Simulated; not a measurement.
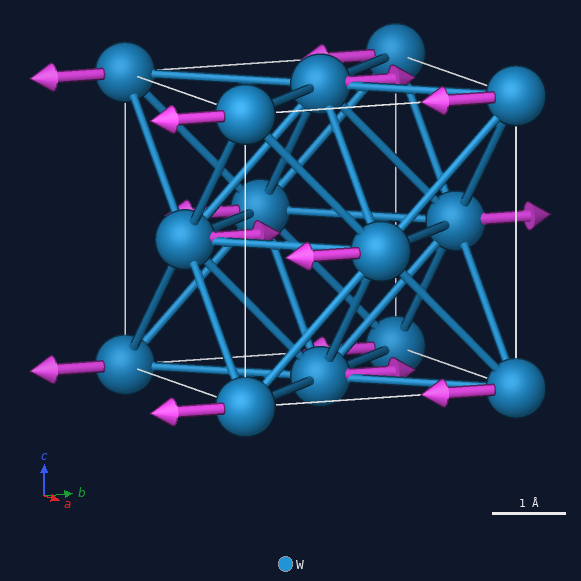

Lattice vibrations of solid W, space group Fm-3m (No. 225), at the zone centre of a doubled cell. The levels lie at 92 (×2), 205 cm⁻¹. One mode is drawn. Displacements are drawn as pink arrows; their common scale and sign are arbitrary. A ball-and-stick model of the conventional cell (2 times the calculation's cell), seen slightly off an axis. Lengths and directions refer to the drawn axes.

All numbers below come from an electronic-structure code, DFT r2SCAN, scalar-relativistic, plane waves, PAW. Set-up: plane-wave cutoff 500 eV; k-point mesh 16 × 16 × 12; occupations gaussian; smearing width 0.15 eV; no spin polarisation.

To which level does it belong?

The level at 92 cm⁻¹. This is a doubly degenerate mode (one member of the set is drawn), the lowest level (the three translations aside). All motion is along b; atoms of one kind move against one another, with no net shift of their sublattice. It changes sign from one half of the doubled cell to the other: it belongs to the zone boundary, q = (0, 1/2, 1/2) in the reciprocal vectors of the undoubled cell.

Cost: the r2SCAN phonon run behind this took 79 s on 2 threads of Arm Neoverse V1, with a peak memory of 1.1 GiB. Launch command: `dft run input.yaml --threads 2 --pin off --max-ram 5120MiB --backend cpu --events-out ev --progress --plain --runs-dir out`. The host was shared, and the program was a development build.
